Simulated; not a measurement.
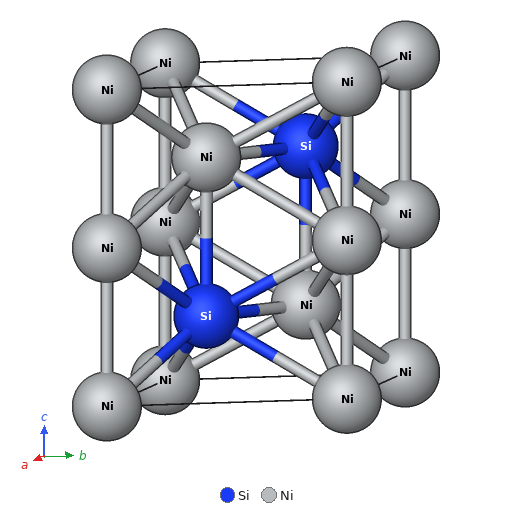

System: SiNi₂, space group P6_3/mmc (No. 194). The picture shows the cell.

Starting cell:
```
CELL_PARAMETERS angstrom
3.86955 0.00000 0.00000
-1.93477 3.35112 0.00000
0.00000 0.00000 4.92681
ATOMIC_POSITIONS crystal
Si 0.33333 0.66667 0.75000
Si 0.66667 0.33333 0.25000
Ni 0.00000 0.00000 0.00000
Ni 0.00000 0.00000 0.50000
Ni 0.33333 0.66667 0.25000
Ni 0.66667 0.33333 0.75000
```

Displacement pattern for amplitude 1 (x, y, z for each atom, in the order of the cell):
```
atom     x     y      z
 Si1  0.00  0.00   0.00
 Si2  0.00  0.00   0.00
 Ni3  0.00  0.00  -1.00
 Ni4  0.00  0.00   1.00
 Ni5  0.00  0.00   0.00
 Ni6  0.00  0.00   0.00
```

Calculation: a normal mode of the cell frozen into a crystal at growing amplitude, by plane-wave density functional theory with PAW datasets, free energies less that of the undisturbed cell, pressure positive in compression; scalar-relativistic. Level: r2SCAN, no spin polarisation.

wave cutoff 500 eV; k mesh 12×12×10; occupations Gaussian; smearing width 0.15 eV; k shift (0, 0, 0) (mesh steps); start relaxed.

The points at mode amplitude −0.225, −0.075, 0.15 and 0.3 follow from computed ones by symmetry.

What does the calculation give for the energy change, force along the mode and pressure against mode amplitude? The mode amplitude takes the values −0.3000, −0.2250, −0.1500, −0.0750, 0.0000, 0.0375, 0.0750, 0.1125, 0.1500, 0.1875, 0.2250, 0.2625, 0.3000 Å.

The energy rises on both sides of the starting structure, which is therefore a minimum along this path. The energy change is 2587.6 meV/cell at mode amplitude −0.3000 Å and 2587.6 meV/cell at 0.3000 Å; the lowest computed point is at mode amplitude 0.0000 Å (0.0 meV/cell), and no other minimum shows. The force along the mode falls from 22.8 eV/Å at mode amplitude −0.3000 Å to −22.8 eV/Å at 0.3000 Å, and changes sign near 0.000 Å. The pressure goes from 19.0 GPa at mode amplitude −0.3000 Å to 19.0 GPa at 0.3000 Å, not monotonically, with a low of 0.0 GPa at 0.0000 Å.

```csv
"mode amplitude, largest move (Å)",energy change (meV/cell),force along the mode (eV/Å),pressure (GPa)
-0.3000,2587.6,22.8,19.0
-0.2250,1259.9,13.3,9.8
-0.1500,503.6,7.3,4.1
-0.0750,118.0,3.2,1.0
0.0000,0.0,0.0,0.0
0.0375,29.0,-1.6,0.3
0.0750,118.0,-3.2,1.0
0.1125,272.8,-5.1,2.3
0.1500,503.6,-7.3,4.1
0.1875,825.6,-10.0,6.6
0.2250,1259.9,-13.3,9.8
0.2625,1834.9,-17.5,13.9
0.3000,2587.6,-22.8,19.0
```

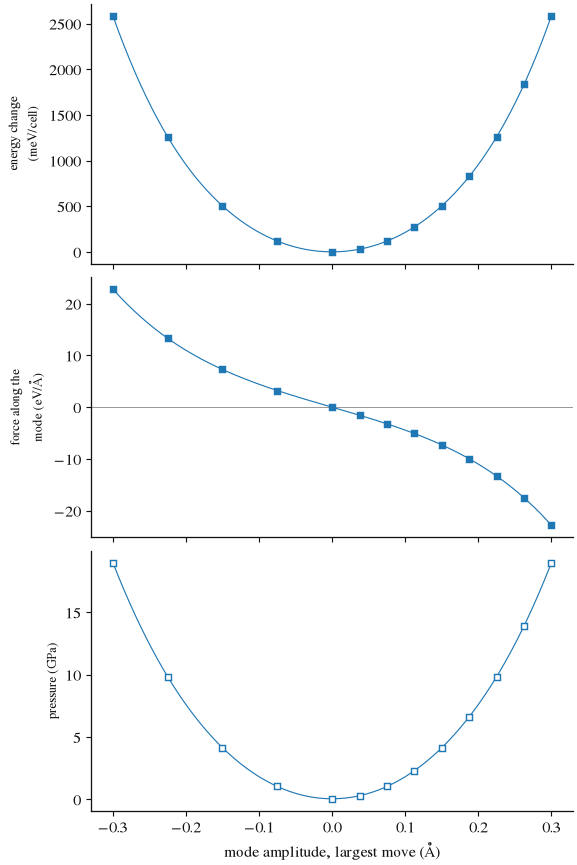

Limits of the calculation: no spin polarisation, a magnetic state may lie lower.

Cost: 9 of the runs behind this (r2SCAN single point; inputs of 6 atoms) took 26 to 38 s of wall time each (median 29 s), on 1 to 2 threads of Intel Xeon Platinum 8488C (Sapphire Rapids) or virtual AMD Turin (Zen 5). Launch command of the longest: `dft run input.yaml --threads 1 --pin off --max-ram 2560MiB --backend cpu --events-out ev --progress --plain --runs-dir out`. The hosts were shared, so the times are rough. The program was a development build.
